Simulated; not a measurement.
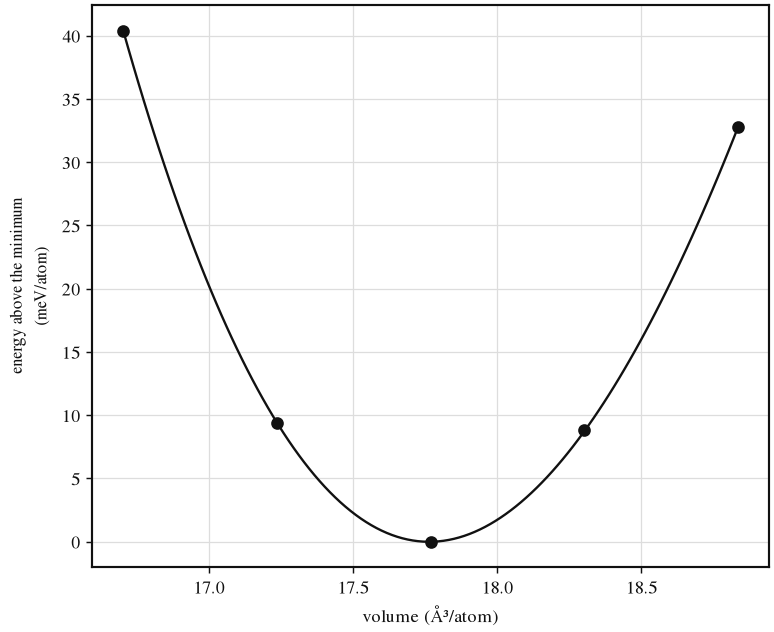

The plot gives the computed energy above the minimum against volume.

How it was computed, with an electronic-structure code: third-order Birch-Murnaghan fit to density functional energies at scaled volumes of the given relaxed cell, shape and atoms relaxed at each volume (as far as symmetry leaves them free); energies count from the fitted minimum; plane waves with PAW datasets, Γ-centred k mesh. Level: r2SCAN, no spin polarisation.

> For which of these solids was it computed?
A. Pb₂O, Pn-3m (No. 224)
B. Al₂O₃, R-3c (No. 167)
C. CaIr₂, Fd-3m (No. 227)

C, CaIr₂: energy above the minimum from 0.0 meV/atom to 40.4 meV/atom, V0 17.76 Å³/atom, B0 182 GPa. The others give: Al₂O₃, energy above the minimum from 0.0 meV/atom to 27.1 meV/atom, V0 8.496 Å³/atom, B0 256 GPa; Pb₂O, energy above the minimum from 0.0 meV/atom to 17.7 meV/atom, V0 26.41 Å³/atom, B0 54.1 GPa.

Timing: 15 of the runs behind this (inputs of 6 to 10 atoms) took 10 s to 5 min of wall time each (median 25 s), on 1 to 2 threads of various Arm Neoverse and Intel Xeon processors. The hosts were shared with other jobs. The program was a development build.
